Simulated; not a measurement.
**HfO₂: 7 runs along one coordinate**

System: HfO₂ (Fm-3m, 3 atoms in the cell).
Method: DFT PBEsol, scalar-relativistic, plane waves, PAW, no spin polarisation.

The 7 runs differ only in the geometry, by an even scaling of the cell at fixed fractional positions. The structure derives from an entry of the Crystallography Open Database.

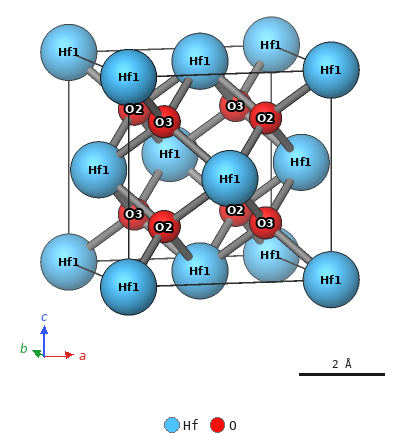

Figure 1. The structure of run 4 (ball-and-stick view of the cell 4 times as large as that of the calculation, set on its symmetry axes, seen slightly off an axis; atoms are numbered from 1 in the order of the input).

## Input of run 4
```yaml
crystal:
  lattice:
    - [0.0, 2.4964771821, 2.4964771821]
    - [2.4964771821, 0.0, 2.4964771821]
    - [2.4964771821, 2.4964771821, 0.0]
  atoms:
    - { symbol: Hf, position: [0.0, 0.0, 0.0] }
    - { symbol: O, position: [0.25, 0.25, 0.25] }
    - { symbol: O, position: [0.75, 0.75, 0.75] }
basis:
  ecutwfc: 420
kpoints:
  mp_grid: { grid: [8, 8, 8] }
hamiltonian:
  xc: pbesol
scf:
  occupations: { method: gaussian, width: 0.02 }
output:
  forces: true
  stress: true
  eigenvalues: true
```

Command:
```bash
dft run input.yaml --threads 1 --pin off --max-ram 2560MiB --backend cpu --events-out ev --progress --plain --runs-dir out
```

Run 6 differs from it as follows:
```diff
-    - [0.0, 2.4964771821, 2.4964771821]
-    - [2.4964771821, 0.0, 2.4964771821]
-    - [2.4964771821, 2.4964771821, 0.0]
+    - [0.0, 2.5714158189, 2.5714158189]
+    - [2.5714158189, 0.0, 2.5714158189]
+    - [2.5714158189, 2.5714158189, 0.0]
```

## Results, with one run withheld

| run | volume per atom (Å³) | free energy per atom, from the lowest run given (meV) | pressure (GPa) | gap on the mesh (eV) |
| --- | --- | --- | --- | --- |
| 1 | 9.410 | 150.81 | 44.20 | 3.97 |
| 2 | 9.731 | 76.49 | 30.38 | 3.90 |
| 3 | 10.052 | 27.77 | 18.62 | 3.83 |
| 4 | 10.373 | 0.77 | 8.56 | 3.75 |
| 5 | 11.014 | 0.00 | −7.36 | 3.62 |
| 6 | 11.335 | ? | ? | ? |
| 7 | 11.763 | 67.22 | −20.63 | 3.47 |

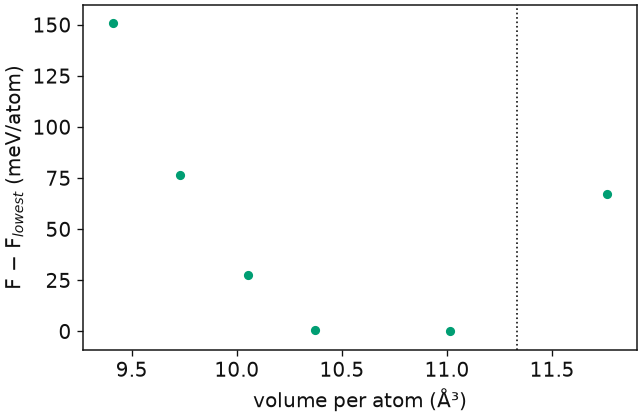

Figure 2. Free energy per atom of the runs given; the dotted line marks run 6.

Estimate the energy of run 6 from the others.

A cubic polynomial in V^(−2/3) (the Birch–Murnaghan form), fitted to the 6 runs given, misses them by at most 0.03 meV per atom. With x = V^(−2/3) − 0.21067 Å⁻², it reads F = 2.5526 + 4353.1 x + 4.7033e+05 x² + 2.2026e+05 x³ (meV per atom). At run 6 it gives 21.15 meV per atom, and the run itself gives 21.18. The slope of the fit gives a pressure −dF/dV of −13.62 GPa there, and the run prints −13.64 GPa. The fit has its minimum at 10.693 Å³ per atom, where V d²F/dV² gives 264 GPa: the bulk modulus at this level, since symmetry fixes the shape and the positions. The gap on the mesh goes, without turning, from 3.97 eV in run 1 to 3.47 eV in run 7; run 6 has 3.55 eV. These are gaps of this functional on this mesh, which can miss the band edges; they aren't the measured gap.

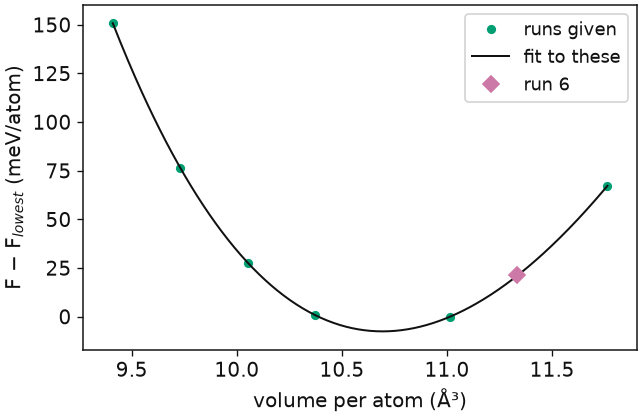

Figure 3. The fit and the withheld run.

## Output, shortened to warnings, some set-up lines, iterations and results (run 6)
```
Basis set: ecut = 420 eV, 645 PW (Γ), exchange–correlation on 50×50×50 points (8 copies of the dense FFT grid, shifted against one another)
Symmetry: 48 space group operations
k-points: 29 of 512
Initial density: superposition of atomic densities (neutral atoms: chi_scale 0, normalization atom), corrected by the library's trained network
[...]
SCF iter   1: F=—  HF=-16725.006238 eV  |F-HF|=—  |Δ(HF+E_count)|=         —  Δρ=1.67e-2  dr2=7.76e-2  ethr=1.77e-3  ⟨swp⟩=5.0  Hψ=2476  notcnv=0
SCF iter   2: F=—  HF=-16724.996187 eV  |F-HF|=—  |Δ(HF+E_count)|=   1.01e-2  Δρ=1.11e-2  dr2=3.47e-2  ethr=2.04e-4  ⟨swp⟩=2.0  Hψ=1447  notcnv=0
SCF iter   3: F=—  HF=-16724.987009 eV  |F-HF|=—  |Δ(HF+E_count)|=   9.18e-3  Δρ=1.27e-3  dr2=2.49e-4  ethr=9.12e-5  ⟨swp⟩=2.0  Hψ=1169  notcnv=0
SCF iter   4: F=—  HF=-16724.987148 eV  |F-HF|=—  |Δ(HF+E_count)|=   1.39e-4  Δρ=5.09e-4  dr2=2.71e-5  ethr=6.55e-7  ⟨swp⟩=2.0  Hψ=1169  notcnv=0
SCF iter   5: F=—  HF=-16724.987218 eV  |F-HF|=—  |Δ(HF+E_count)|=   7.01e-5  Δρ=1.37e-4  dr2=1.90e-6  ethr=7.13e-8  ⟨swp⟩=2.1  Hψ=1163  notcnv=0
SCF iter   6: F=-16724.987222 eV  HF=-16724.987222 eV  |F-HF|=1.90e-9  |Δ(HF+E_count)|=   3.38e-6  Δρ=9.95e-6  dr2=2.07e-8  ethr=2.63e-10  ⟨swp⟩=3.6  Hψ=2990  notcnv=0
SCF 1 converged in 6 iterations: F = -16724.987222 eV  dr2 = 2.07e-8
SCF converged after 6 iterations
Free energy (F): -16724.987222 eV
Harris-Foulkes:  -16724.987222 eV  (|F-HF|=1.90e-9)
Internal energy: -16724.987222 eV  (E = F + TS)
E sigma→0 (E₀):  -16724.987222 eV
Fermi energy:    16.827227 eV
--- Per-component energies (eV) ---
  E_band       = 13.788817
  E_kinetic    = 766.419890
  E_local      = -5861.761086  (includes V_loc(G=0)·N_el)
  E_nonlocal   = -1141.635089
  E_hartree    = 2674.152363
  E_xc         = -442.180361
  E_vxc        = -451.482770  (∫ρ·V_xc dr)
  E_paw        = -7109.735985  (= ΣΔE_a)
  E_vpaw       = 1353.950366  (= ΣTr[D̂ρ^β])
  E_aug_tail   = 0.004954  (compensation charges beyond the density's cutoff)
  E_ewald      = -5611.573575
  E_core_change = 1.321667  (= ΣΔE_core)
  E_smearing   = -0.000000  (= −TS)
  E_closure    = 0.000000  (closes the sum)
  Σ components = -16724.987222   (vs F -16724.987222, Δ=0.00e0)
--- Forces (eV/Å), atoms counted from 1 ---
  atom   1  Hf    -0.00000000     0.00000000    -0.00000000
  atom   2  O      0.00000000    -0.00000000    -0.00000000
  atom   3  O      0.00000000     0.00000000     0.00000000
  max |Σ_I F_I| component: 2.89e-18 eV/Å
--- Stress (GPa, compression-positive) ---
      -13.636908      -0.000000      -0.000000
       -0.000000     -13.636908      -0.000000
        0.000000      -0.000000     -13.636908
  P = ⅓ Tr σ = -13.6369 GPa (-136.369 kbar)
```

Notes: Spin–orbit coupling is left out, which matters for Hf.

Timing: 7 timed runs behind this (PBEsol single point; inputs of 3 atoms) needed 1.4 to 1.8 s of wall time each (median 1.5 s), on one thread of Arm Neoverse V1. The hosts were shared, so the times are rough. The program was a development build.
